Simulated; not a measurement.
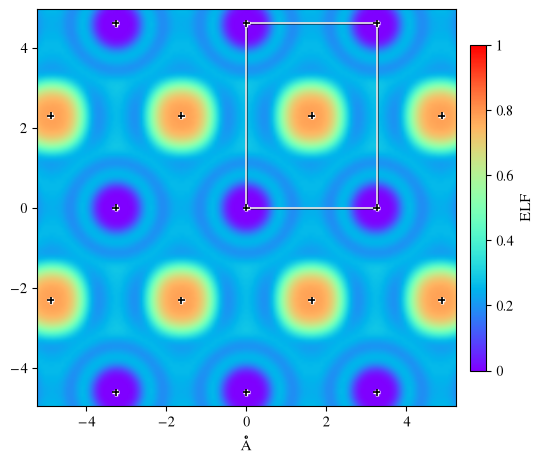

The electron localisation function on a plane through atoms (crosses mark nuclei in the plane).

Computed with an electronic-structure code, Kohn-Sham DFT of a periodic cell, PBEsol, built-in PAW.

Candidates:
A. Ge, a = 5.93 Å, b = 5.93 Å, c = 6.98 Å, α = 90.00°, β = 90.00°, γ = 90.00°. Space group P4₃2₁2; not relaxed (largest force 0.9 eV/Å).
B. InRh, a = 3.26 Å, b = 3.26 Å, c = 3.26 Å, α = 90.00°, β = 90.00°, γ = 90.00°. Space group Pm-3m; computed pressure about −10 GPa in this cell.
C. CoPdO2, a = 2.86 Å, b = 2.86 Å, c = 17.87 Å, α = 90.00°, β = 90.00°, γ = 120.00°. Space group R-3m; a structure from a database of computed crystals, not necessarily the ambient phase; computed pressure about −11 GPa in this cell; the program warned that a starting moment wasn't kept; spin-polarised, but the moments vanished.

Which candidate gave the map?

Answer. Candidate B: InRh on the (101̄) plane of the conventional cell, which holds In and Rh. In–Rh (2.82 Å): the ELF is about 0.25 at the midpoint (no localised pair shows between them).

Wall time of the runs: PBEsol single point (2 runs, 2 to 4 atoms), 0.99 to 18 s each on 2 threads; PBEsol band structure (12 atoms), 54 s on 4 threads. They ran on Intel Xeon Platinum 8375C (Ice Lake). This isn't a like-for-like benchmark. The hosts were shared, and the program was a development build.
